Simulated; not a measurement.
System: TiRu.

Input

```
crystal:
  lattice:
    - [0.0, 0.0, -4.4203575846]
    - [5.5905237715, 0.0, 0.0]
    - [-2.7952618858, -4.8415356066, 0.0]
  atoms:
    - { symbol: Ti, position: [0.75, 0.8333333333, 0.1666666667] }
    - { symbol: Ti, position: [0.75, 0.3333333333, 0.1666666667] }
    - { symbol: Ti, position: [0.75, 0.8333333333, 0.6666666667] }
    - { symbol: Ru, position: [0.75, 0.3333333333, 0.6666666667] }
    - { symbol: Ti, position: [0.25, 0.1666666667, 0.3333333333] }
    - { symbol: Ru, position: [0.25, 0.6666666667, 0.3333333333] }
    - { symbol: Ru, position: [0.25, 0.1666666667, 0.8333333333] }
    - { symbol: Ru, position: [0.25, 0.6666666667, 0.8333333333] }
basis:
  ecutwfc: 420
kpoints:
  mp_grid: { grid: [8, 6, 6] }
hamiltonian:
  xc: pbesol
scf:
  occupations: { method: gaussian, width: 0.1 }
output:
  forces: true
  stress: true
  eigenvalues: true
  write_density: true
  write_potential: true
  elf: true
  volumetric_format: npy
relax:
  adjacent_minimum: "off"
  f_tol: 0.015
  max_steps: 60
  cell: { stress_tol: 0.15 }
```

Launched as:

```sh
dft run input.yaml --threads 1 --pin off --max-ram 2560MiB --backend cpu --events-out ev --progress --plain --runs-dir out
```

Below, planes, directions and counts refer to the conventional cell (a = 4.27 Å, b = 5.71 Å, c = 9.63 Å, α = 90.00°, β = 90.00°, γ = 90.00°).

The fields are those of the run's last geometry, not of the input's.

Space group Amm2; a cell that goes back to a database of computed crystals (as listed there, or changed since), not necessarily the ambient phase; computed without spin polarisation.

The calculation used DFT PBEsol, scalar-relativistic, plane waves, PAW.

Q: What can the converged valence pseudo-density and electron localisation function tell about the bonding?

A: Ti–Ru (2.67 Å): ρ at the midpoint is about 0.34 e/Å³; the ELF is about 0.30 at the midpoint: no shared electron pair shows on this line.

Q: Does the calculation make it a metal, or give it a gap?

A: It is metallic or semimetallic at this level of theory: no gap opens.

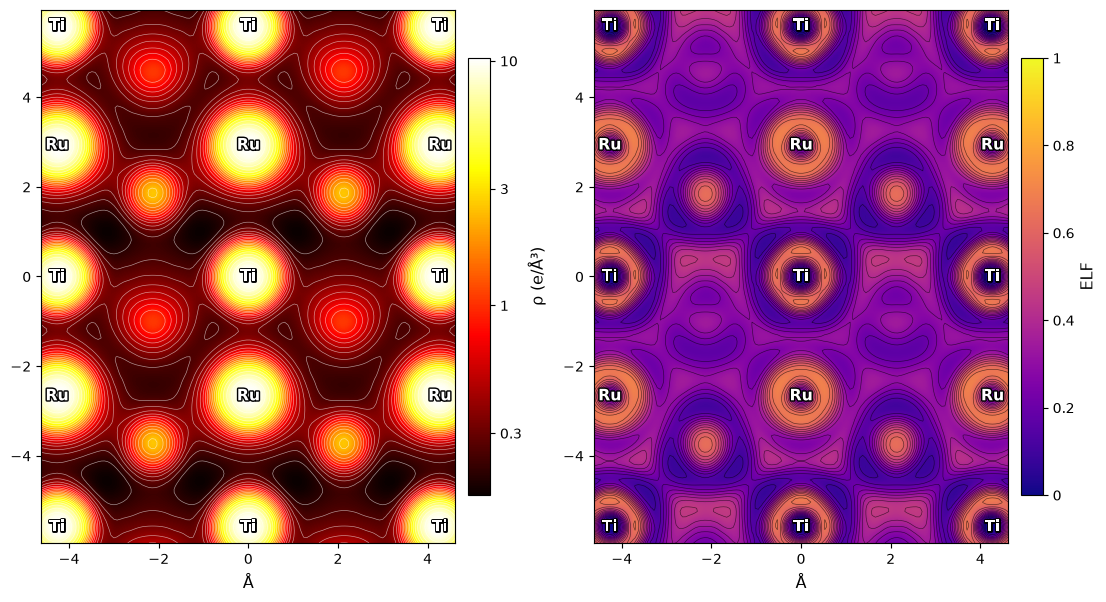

Computed valence pseudo-density and electron localisation function on the (011) plane of the conventional cell, in this order. Atoms just off the plane (Ti, 0.7 Å away and Ru, 0.9 Å away) can leave unmarked features too.

Core electrons are frozen (PAW), and the valence fields are smoothed inside the atomic spheres.
